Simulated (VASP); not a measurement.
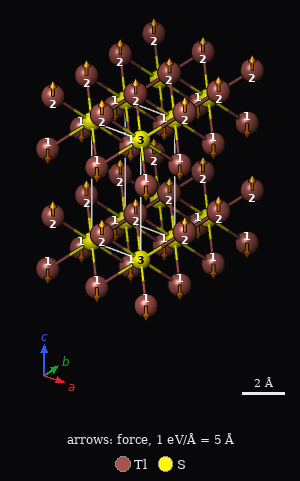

Starting geometry of crystalline Tl2S (set up in P-3m1) with the computed forces as orange arrows. Style: ball-and-stick. Shown: the cell of the calculation, repeated 1 × 2 × 1 with one cell outlined, slightly off an axis.

The run lets cell and atoms move.

These are results of Kohn-Sham DFT of a periodic cell, PBE, VASP PAW PBE potentials, recommended in VASP, not measurements.

Input file:
```
SYSTEM = Tl2S
  PREC = Accurate
  ENCUT = 600
  EDIFF = 1E-6
  ISMEAR = 0
  SIGMA = 0.1
  LREAL = .FALSE.
  LASPH = .TRUE.
  NELM = 100
  ALGO = Normal
  ISIF = 3
  LWAVE = .FALSE.
  LCHARG = .FALSE.
  GGA = PE
  IBRION = 2
  NSW = 60
  EDIFFG = -0.04
```

Command:
```bash
cat potpaw_PBE.64/Tl_d/POTCAR potpaw_PBE.64/S/POTCAR > POTCAR
mpirun -np 1 vasp_std > vasp.out
```

Is this structure relaxed? If not, where do the atoms go?

Answer. It isn't relaxed: the largest force vector, on Tl atoms, is 0.16 eV/Å. Measured relative to the changing cell, the final displacements run against the starting forces (cosine between the two patterns −1.00). After 7 geometry steps the energy has fallen by 39.5 meV per atom. The largest force component goes from 0.16 to 0.013 eV/Å. Pressure: 3.52 GPa at the start and 0.05 GPa at the end. The largest moves relative to the cell, 0.055 Å, are those of Tl1 and Tl2. Tl2 goes along −c. S stays in place. Cell: a = b 4.050 → 4.296 Å (+6.1 %), c 6.063 → 6.133 Å (+1.1 %). Volume +13.8 %. Among the contacts that change: Tl1–S3 2.869 → 2.966 Å. Bond angles that change, for instance: S3–Tl2–S3 89.8° → 92.8°, Tl1–S3–Tl1 89.8° → 92.8°, Tl1–S3–Tl2 90.2° → 87.2°. The space group stays P-3m1 (No. 164). The volume changes by over a tenth within one run on a fixed set of plane waves, so the end point should be relaxed again from the new cell.

Limits of the set-up: layers or molecules are held without a dispersion correction, so any spacing between them is unreliable.

The PBE cell relaxation behind this (3 atoms in its input) took 2.7 min (wall time) on one MPI rank of Intel Xeon Platinum 8488C (Sapphire Rapids). The host was shared with other jobs.
